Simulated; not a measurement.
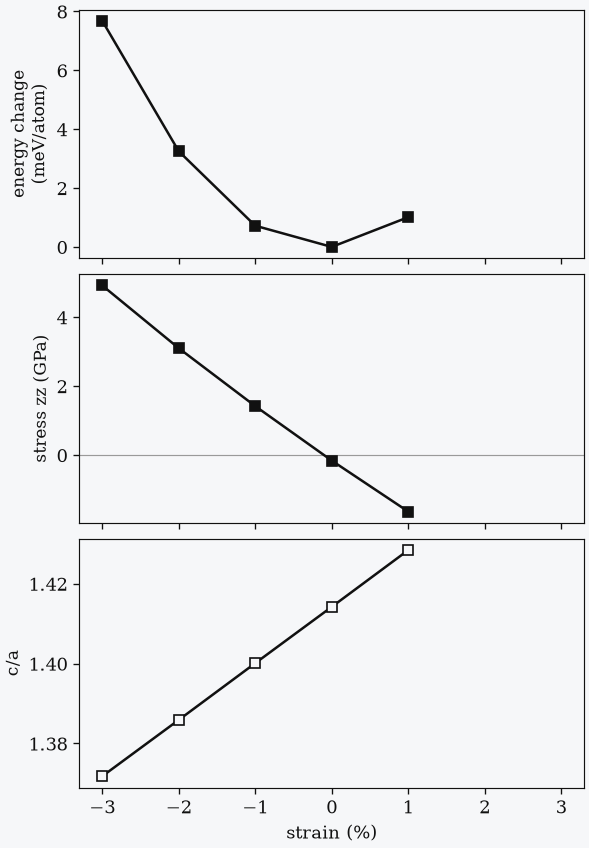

The figure shows the energy change, stress zz and c/a against strain for Au, space group Fm-3m (No. 225).

Structure:
```yaml
crystal:
  lattice:
    - [2.07895, 2.07895, 0.00000]
    - [-2.07895, 2.07895, 0.00000]
    - [0.00000, 0.00000, 4.15790]
  atoms:
    - { symbol: Au, position: [0.00000, 0.00000, 0.00000] }
    - { symbol: Au, position: [0.50000, 0.50000, 0.50000] }
```

Method: energy, stress and cell of a relaxed crystal along a series of strains, atoms and what the cell freedom names relaxed within the symmetry; stress is positive in compression; plane waves with PAW datasets, Γ-centred k mesh; energies extrapolated to zero smearing. Level: PBE, no spin polarisation.

- wave cutoff: 420 eV
- k mesh: 18×18×12
- occupations: Gaussian
- smearing width: 0.1 eV
- strain kind: stretch along c with a and b held
- cell freedom: cell held, only c stretched

The points at strain 2 % and 3 % are left out of the plot. What values does the calculation give there?

```tsv
strain (%)	energy change (meV/atom)	stress zz (GPa)	c/a
2	3.61	-3.01	1.4425
3	7.67	-4.29	1.4566
```

Limits of the calculation: given cell holds a small stress on this mesh.

Run times: 7 timed runs behind this (PBE single point; inputs of 2 atoms) took 8.6 to 13 s of wall time each (median 9.5 s), on one thread of Arm Neoverse V2 or Intel Xeon Platinum 8375C (Ice Lake). Launch command: `dft run input.yaml --threads 1 --pin off --max-ram 2560MiB --backend cpu --events-out ev --progress --plain --runs-dir out`. The hosts were shared, and the program was a development build.
